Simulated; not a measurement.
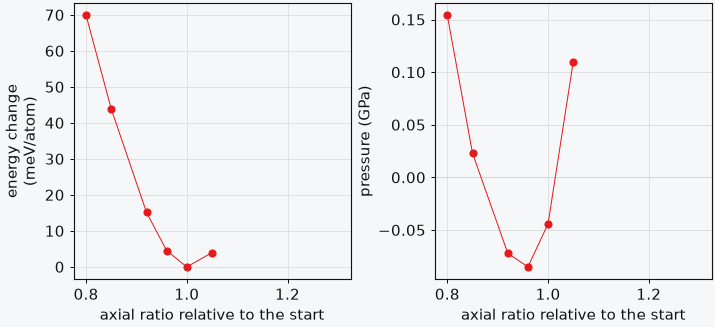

Plotted: energy change and pressure against relative axial ratio for LiMg, space group P-6m2 (No. 187).

The given structure:
```yaml
crystal:
  lattice:
    - [3.10850, 0.00000, 0.00000]
    - [-1.55425, 2.69204, 0.00000]
    - [0.00000, 0.00000, 5.02547]
  atoms:
    - { symbol: Li, position: [0.00000, 0.00000, 0.00000] }
    - { symbol: Mg, position: [0.66667, 0.33333, 0.50000] }
```

Calculation: deformation of a crystal at fixed volume, lengths along the axis scaled against those across it, fractional coordinates fixed, by plane-wave density functional theory with PAW datasets, free energies less that of the undisturbed cell, pressure positive in compression; scalar-relativistic. Level: PBEsol, no spin polarisation.

wave cutoff 420 eV; k mesh 21×21×10; occupations Gaussian; smearing width 0.15 eV; k shift (0, 0, 0) (mesh steps); start as given; path axial; axis direction (0, 0, 1) (Cartesian unit vector).

The points at relative axial ratio 1.10, 1.20 and 1.30 are left out of the plot. What values does the calculation give there?

| axial ratio relative to the start | energy change (meV/atom) | pressure (GPa) |
| --- | --- | --- |
| 1.10 | 20 | 0.388 |
| 1.20 | 84 | 1.354 |
| 1.30 | 177 | 2.940 |

Caveats: reference crystal is not relaxed; the atomic fractions, and in a volume scan the shape, are frozen while scaling, which makes layered, chain and framework solids too stiff.

Time and hardware: 9 of the runs behind this (PBEsol single point; inputs of 2 atoms) needed 10 to 13 s of wall time each (median 11 s), on one thread (processor not recorded). Launch command: `dft run input.yaml --threads 1 --pin off --max-ram 1228MiB --backend cpu --events-out ev --progress --plain --runs-dir out`. The program was a development build.
